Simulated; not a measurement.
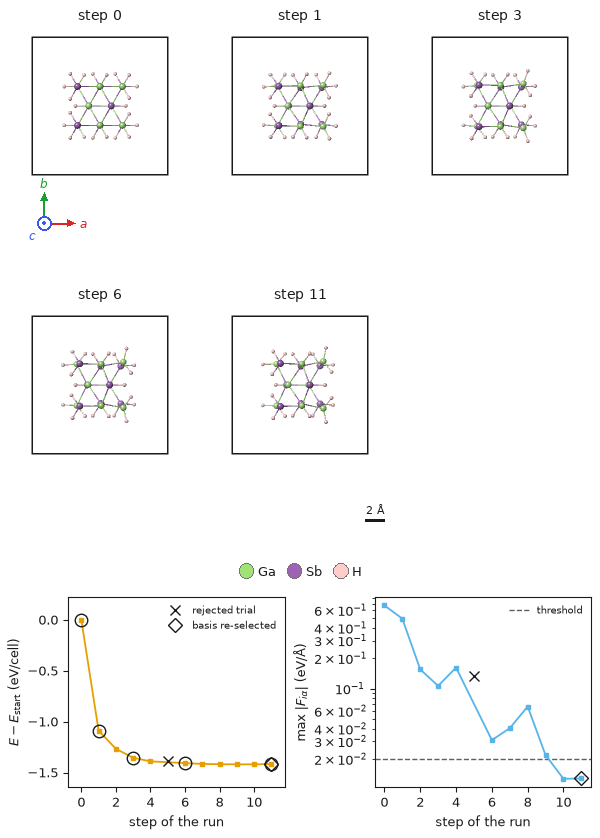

Frames of a relaxation of a wire of composition Ga₄Sb₄H₁₁, marked on the history of the run. The picture is a ball-and-stick view of the cell of the calculation, with the vacuum cut short (origin shifted), seen along the c axis.

Case: wire along [1 1 1], 16 atoms a period, capped with H.

Computed with DFT PBEsol, scalar-relativistic, plane waves, PAW.

Input file:
```yaml
crystal:
  lattice:
    - [17.1, 0.0, 0.0]
    - [0.0, 16.4, 0.0]
    - [0.0, 0.0, 10.5849583332]
  atoms:
    - { symbol: Ga, position: [0.5690907994, 0.5, 0.0] }
    - { symbol: Sb, position: [0.642041051, 0.6317466812, 0.0833333333] }
    - { symbol: Sb, position: [0.4961405478, 0.3682533188, 0.4166666667] }
    - { symbol: Sb, position: [0.3502400445, 0.6317466812, 0.75] }
    - { symbol: Ga, position: [0.4231902962, 0.5, 0.3333333333] }
    - { symbol: Sb, position: [0.642041051, 0.3682533188, 0.0833333333] }
    - { symbol: Sb, position: [0.4961405478, 0.6317466812, 0.4166666667] }
    - { symbol: Sb, position: [0.3502400445, 0.3682533188, 0.75] }
    - { symbol: Ga, position: [0.3502400445, 0.3682533188, 0.0] }
    - { symbol: Ga, position: [0.642041051, 0.3682533188, 0.3333333333] }
    - { symbol: Ga, position: [0.4961405478, 0.6317466812, 0.6666666667] }
    - { symbol: Sb, position: [0.4231902962, 0.5, 0.0833333333] }
    - { symbol: Ga, position: [0.3502400445, 0.6317466812, 0.0] }
    - { symbol: Ga, position: [0.642041051, 0.6317466812, 0.3333333333] }
    - { symbol: Ga, position: [0.4961405478, 0.3682533188, 0.6666666667] }
    - { symbol: Sb, position: [0.5690907994, 0.5, 0.75] }
    - { symbol: H, position: [0.5949005989, 0.7168813857, 0.0294833339] }
    - { symbol: H, position: [0.7363219552, 0.6317466812, 0.0294833339] }
    - { symbol: H, position: [0.4490000957, 0.2831186143, 0.3628166673] }
    - { symbol: H, position: [0.3030995925, 0.5466119768, 0.6961500006] }
    - { symbol: H, position: [0.3030995925, 0.7168813857, 0.6961500006] }
    - { symbol: H, position: [0.3366282964, 0.5, 0.3827745609] }
    - { symbol: H, position: [0.5949005989, 0.2831186143, 0.0294833339] }
    - { symbol: H, position: [0.7363219552, 0.3682533188, 0.0294833339] }
    - { symbol: H, position: [0.4490000957, 0.7168813857, 0.3628166673] }
    - { symbol: H, position: [0.3030995925, 0.4533880232, 0.6961500006] }
    - { symbol: H, position: [0.3030995925, 0.2831186143, 0.6961500006] }
    - { symbol: H, position: [0.2636780448, 0.3682533188, 0.0494412275] }
    - { symbol: H, position: [0.3935210444, 0.2900887071, 0.0494412275] }
    - { symbol: H, position: [0.6853220509, 0.4464179305, 0.3827745609] }
    - { symbol: H, position: [0.6853220509, 0.2900887071, 0.3827745609] }
    - { symbol: H, position: [0.5394215476, 0.7099112929, 0.7161078942] }
    - { symbol: H, position: [0.2636780448, 0.6317466812, 0.0494412275] }
    - { symbol: H, position: [0.3935210444, 0.7099112929, 0.0494412275] }
    - { symbol: H, position: [0.6853220509, 0.5535820695, 0.3827745609] }
    - { symbol: H, position: [0.6853220509, 0.7099112929, 0.3827745609] }
    - { symbol: H, position: [0.5394215476, 0.2900887071, 0.7161078942] }
    - { symbol: H, position: [0.6633717036, 0.5, 0.6961500006] }
basis:
  ecutwfc: 420
kpoints:
  mp_grid: { grid: [1, 1, 5] }
hamiltonian:
  xc: pbesol
scf:
  occupations: { method: gaussian, width: 0.05 }
output:
  forces: true
  stress: true
  eigenvalues: true
  populations: true
  write_density: true
  write_potential: true
  elf: true
  volumetric_format: npy
relax:
  adjacent_minimum: "off"
  f_tol: 0.02
  max_steps: 45
  cell: { fix: [a, b, alpha, beta, gamma], stress_tol: 0.03 }
```

Command:
```bash
dft run input.yaml --threads 4 --pin off --max-ram 11264MiB --backend cpu --events-out ev --progress --plain --runs-dir out
```

What happens along the run?

The energy falls by 1.416 eV per cell of the calculation in 9 accepted moves (11 points after the start). Largest force component: 0.67 eV/Å at the start, 0.013 eV/Å at the end. The line search rejected the trial step at point 5 of the run, counted from 0. At 1 point the geometry stayed and the basis and grid were re-selected for the new cell (energy shift of 3.3 meV per cell of the calculation at most each time). The largest moves relative to the centre of the atoms, 0.85 Å, are those of H31 and H36. Largest moves by element: H 0.85 Å, Ga 0.47 Å, Sb 0.45 Å. Along the periodic axis the drawn cell goes c 10.585 → 10.476 Å (−1.0 %). Near-neighbour distances that change, for instance: Sb4–Ga13 2.646 → 2.696 Å, Ga1–Sb12 2.646 → 2.604 Å, Sb2–Ga14 2.646 → 2.679 Å, Ga1–Sb16 2.646 → 2.625 Å. Among the angles between lasting bonds that change: H35–Ga14–H36 109.5° → 126.7°, H28–Ga9–H29 109.5° → 125.1°, Ga11–Sb4–Ga13 109.5° → 124.6°. Cost: 10 min on 4 threads of Intel(R) Xeon(R) Platinum 8488C (Sapphire Rapids), with other jobs on the host, peak memory 5.9 GiB. Energy changes below include the shifts from bases selected anew. From step 0 to 1: Sb and Ga and H atoms move most (0.19 Å), energy −1.089 eV per cell of the calculation. From step 1 to 3: H atoms move most (0.37 Å), energy −0.267 eV per cell of the calculation. From step 3 to 6: H atoms move most (0.23 Å), energy −51.9 meV per cell of the calculation. From step 6 to 11: H atoms move most (0.18 Å), energy −8.7 meV per cell of the calculation.

```tsv
step	E − E(0), meV/atom	largest force component, eV/Å	note
0	0.00	0.6702	
1	-28.65	0.4953	
2	-33.33	0.1555	
3	-35.66	0.1066	
4	-36.57	0.1619	
5	-36.51	0.1347	rejected
6	-37.03	0.0309	
7	-37.24	0.0405	
8	-37.32	0.0665	
9	-37.35	0.0219	
10	-37.35	0.0127	
11	-37.26	0.0128	same geometry, new basis
```
